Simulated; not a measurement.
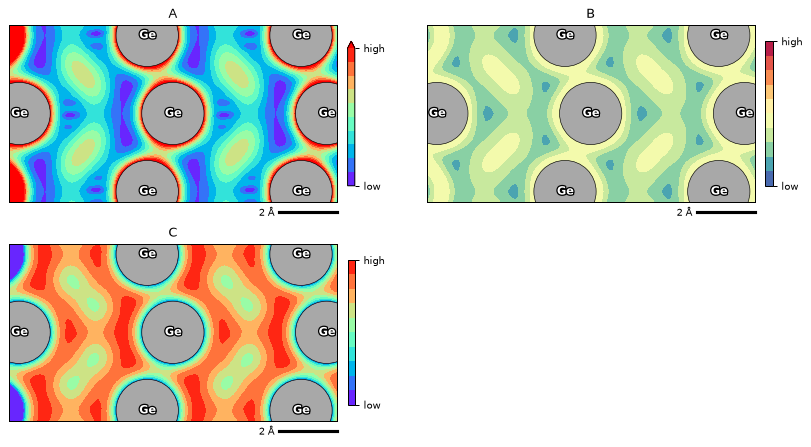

Ge: 3 fields on the (101) plane of the conventional cell, with unlabelled colour scales. Grey discs cover the atomic cores.

Space group Cmcm; a cell that goes back to a database of computed crystals (as listed there, or changed since), not necessarily the ambient phase; computed pressure about 2 GPa in this cell.

All numbers below come from DFT r2SCAN, scalar-relativistic, plane waves, PAW.

Which field does each panel show? The fields are: electron localisation function, electrostatic potential energy of an electron and valence pseudo-density.

Panel A: valence pseudo-density. Panel B: electron localisation function. Panel C: electrostatic potential energy of an electron (low next to the atoms, rising into the space between them). From the grid: Ge–Ge (2.85 Å): ρ at the midpoint is about 0.24 e/Å³; the ELF is about 0.45 at the midpoint.

Cost: a run of the r2SCAN single point behind this (2 atoms in its input) took 1.8 min on one thread of Intel Xeon at 2.5 GHz (Skylake/Cascade Lake), with a peak memory of 0.84 GiB. The host was shared, and the program was a development build.
